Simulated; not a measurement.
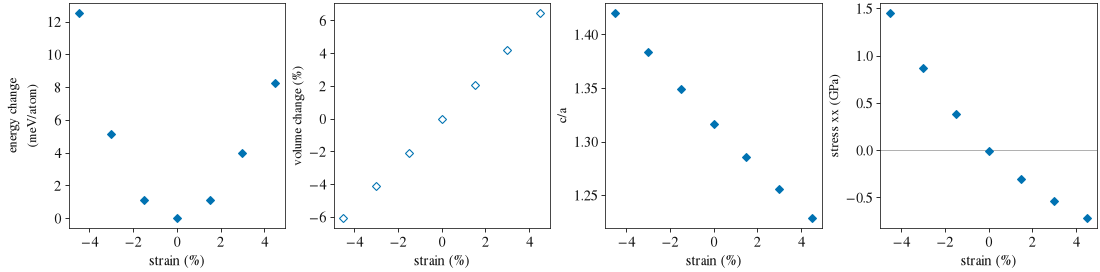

The picture above shows the energy change, volume change, c/a and stress xx against strain for Te, space group P3_121 (No. 152).

Cell as given: a = 4.523 Å, b = 4.523 Å, c = 5.955 Å, α = 90.00°, β = 90.00°, γ = 120.00°; 3 atoms.

Computed with an electronic-structure code: energy, stress and cell of a relaxed crystal along a series of strains, atoms and what the cell freedom names relaxed within the symmetry; stress is positive in compression; plane waves with PAW datasets, Γ-centred k mesh; energies extrapolated to zero smearing. Level: PBE, no spin polarisation.

| setting | value |
| --- | --- |
| wave cutoff | 420 eV |
| k mesh | 12×12×6 |
| occupations | Gaussian |
| smearing width | 0.01 eV |
| strain kind | biaxial in the ab plane |
| cell freedom | length and tilt of c free |

The stress yy equals the stress xx.

**Is the given structure stable along this path?**

Yes: the energy rises on both sides of the starting structure, which is therefore a minimum along this path.

**Read off the course of the volume change.**

It rises from −6.08 % at strain −4.5 % to 6.45 % at 4.5 %.

**How does the c/a vary with strain?**

It falls from 1.4199 at strain −4.5 % to 1.2284 at 4.5 %.

**How does the stress xx vary with strain?**

It falls from 1.45 GPa at strain −4.5 % to −0.72 GPa at 4.5 %, and changes sign near 0.0 %.

Limits of the calculation: a crossing between the sampled k points may be missed; the gap is small or closes, and spin-orbit coupling could change it; narrow smearing for a metal.

Wall time of the runs with 3 atoms in the input: PBE single point, 26 s; PBE cell relaxation (6 runs), 1.8 to 2.2 min each. They ran on one thread of Arm Neoverse V2. Launch command: `dft run input.yaml --threads 1 --pin off --max-ram 2560MiB --backend cpu --events-out ev --progress --plain --runs-dir out`. Each time covers all that its run computed. The hosts were shared, so the times are rough. The program was a development build.
